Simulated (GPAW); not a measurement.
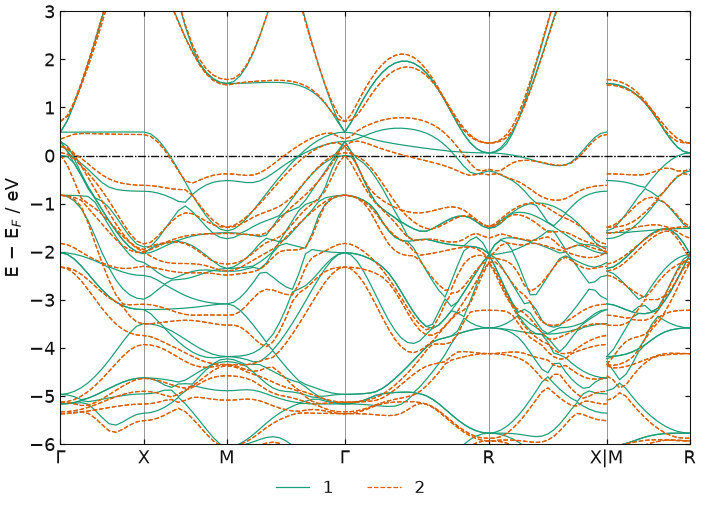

Band structures of Pt$_{3}$In, space group Pm-3m (No. 221), 4 atoms in the cell (cubic a = 3.988 Å), by two methods on the same cell. Each is counted from its own Fermi level.

> Which curve is which? The methods: PBEsol, PBEsol+SOC.

1 is PBEsol; 2 is PBEsol+SOC. PBEsol gives a metal and PBEsol+SOC gives a metal. Spin-orbit coupling splits levels that are degenerate without it.

Settings. PBEsol: PAW data sets generated in the run's folder for this functional, no spin polarisation, no spin-orbit coupling, 7×7×7 k mesh, 600 eV cutoff, Fermi-Dirac smearing of 0.05 eV (GPAW). PBEsol+SOC: PAW data sets generated in the run's folder for this functional, spin-orbit coupling, no magnetisation, 7×7×7 k mesh, 600 eV cutoff, Fermi-Dirac smearing of 0.05 eV (GPAW 26.7.0).

Bands are joined in order of energy. PBEsol+SOC: spin-orbit coupling was added after a scalar SCF, so levels and gaps hold it while energy, forces, pressure and moments don't. PBEsol+SOC: this program's spin-orbit splittings come out too wide for heavy elements.

Cost: of two timed runs behind this (PBEsol band structure; inputs of 4 atoms), the shorter needed 3.5 min of wall time and the longer 3.6 min, on one thread of Arm Neoverse V1. The hosts were shared, so the times are rough.
